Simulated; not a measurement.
The calculation's input:

```
crystal:
  lattice:
    - [6.0786308053, 0.0, 0.0]
    - [-3.0393154026, 5.2642486976, 0.0]
    - [0.0, 0.0, 28.6487484904]
  atoms:
    - { symbol: O, position: [0.3333333333, 0.6666666667, 0.2617915405] }
    - { symbol: Cu, position: [0.0, 0.0, 0.283446855] }
    - { symbol: Cu, position: [0.5, 0.5, 0.283446855] }
    - { symbol: Cu, position: [0.0, 0.5, 0.283446855] }
    - { symbol: Cu, position: [0.5, 0.0, 0.283446855] }
    - { symbol: O, position: [0.6666666667, 0.3333333333, 0.3051021695] }
    - { symbol: O, position: [0.0, 0.0, 0.3484127985] }
    - { symbol: Cu, position: [0.6666666667, 0.3333333333, 0.370068113] }
    - { symbol: Cu, position: [0.1666666667, 0.8333333333, 0.370068113] }
    - { symbol: Cu, position: [0.6666666667, 0.8333333333, 0.370068113] }
    - { symbol: Cu, position: [0.1666666667, 0.3333333333, 0.370068113] }
    - { symbol: O, position: [0.3333333333, 0.6666666667, 0.3917234275] }
    - { symbol: O, position: [0.6666666667, 0.3333333333, 0.4350340565] }
    - { symbol: Cu, position: [0.3333333333, 0.6666666667, 0.456689371] }
    - { symbol: Cu, position: [0.8333333333, 0.1666666667, 0.456689371] }
    - { symbol: Cu, position: [0.3333333333, 0.1666666667, 0.456689371] }
    - { symbol: Cu, position: [0.8333333333, 0.6666666667, 0.456689371] }
    - { symbol: O, position: [0.0, 0.0, 0.4783446855] }
    - { symbol: O, position: [0.3333333333, 0.6666666667, 0.5216553145] }
    - { symbol: Cu, position: [0.0, 0.0, 0.543310629] }
    - { symbol: Cu, position: [0.5, 0.5, 0.543310629] }
    - { symbol: Cu, position: [0.0, 0.5, 0.543310629] }
    - { symbol: Cu, position: [0.5, 0.0, 0.543310629] }
    - { symbol: O, position: [0.6666666667, 0.3333333333, 0.5649659435] }
    - { symbol: O, position: [0.0, 0.0, 0.6082765725] }
    - { symbol: Cu, position: [0.6666666667, 0.3333333333, 0.629931887] }
    - { symbol: Cu, position: [0.1666666667, 0.8333333333, 0.629931887] }
    - { symbol: Cu, position: [0.6666666667, 0.8333333333, 0.629931887] }
    - { symbol: Cu, position: [0.1666666667, 0.3333333333, 0.629931887] }
    - { symbol: O, position: [0.3333333333, 0.6666666667, 0.6515872015] }
    - { symbol: O, position: [0.6666666667, 0.3333333333, 0.6948978305] }
    - { symbol: Cu, position: [0.3333333333, 0.6666666667, 0.716553145] }
    - { symbol: Cu, position: [0.8333333333, 0.1666666667, 0.716553145] }
    - { symbol: Cu, position: [0.3333333333, 0.1666666667, 0.716553145] }
    - { symbol: Cu, position: [0.8333333333, 0.6666666667, 0.716553145] }
    - { symbol: O, position: [0.0, 0.0, 0.7382084595] }
basis:
  ecutwfc: 420
kpoints:
  mp_grid: { grid: [6, 6, 1] }
hamiltonian:
  xc: pbe
scf:
  occupations: { method: gaussian, width: 0.05 }
output:
  forces: true
  stress: true
  eigenvalues: true
  write_density: true
  write_potential: true
  elf: true
  volumetric_format: npy
efield:
  axis: 3
  dipole_correction: true
```

Launched as:

```sh
dft run input.yaml --threads 4 --pin off --max-ram 10240MiB --backend cpu --events-out ev --progress --plain --runs-dir out
```

Not relaxed (largest force component 0.7 eV/Å); computed without spin polarisation.

All numbers below come from DFT PBE, scalar-relativistic, plane waves, PAW.

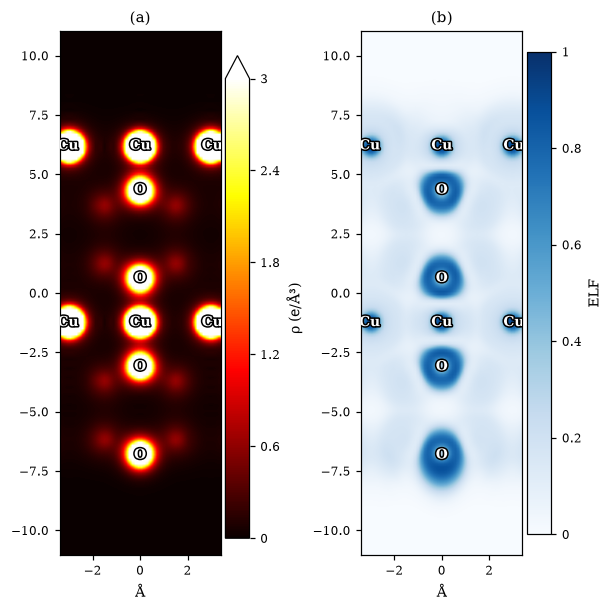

Cu2O (slab). (a) valence electron density; (b) ELF on the (100) plane of the calculation cell, a cut from vacuum to vacuum.

Core electrons are frozen (PAW), and the valence fields are smoothed inside the atomic spheres.

> What does the map show?

The section cuts through O and Cu sites.
Atoms just off the plane (Cu, 0.9 Å away) can leave unmarked features too.
Cu–O (1.86 Å): ρ at the midpoint is about 0.84 e/Å³; the ELF peaks at about 0.85 in the valence shell of O, 0.6 Å from its nucleus, and is about 0.25 at the midpoint; no shared electron pair shows on this line.
The density dies away to nearly zero in the vacuum.
The features right at Cu lie inside the PAW spheres, where the map follows smoothed inner orbitals and isn't to be read closely.

> Metal or insulator at this level of theory?

It is gapped, with a Kohn–Sham gap of 0.39 eV on the k-point mesh, an upper bound to the gap of this method.

A run of the PBE single point behind this (36 atoms in its input) took 2 min on 4 threads of Intel Xeon at 2.7 GHz, with a peak memory of 5.5 GiB. The host was shared with other jobs. The program was a development build.
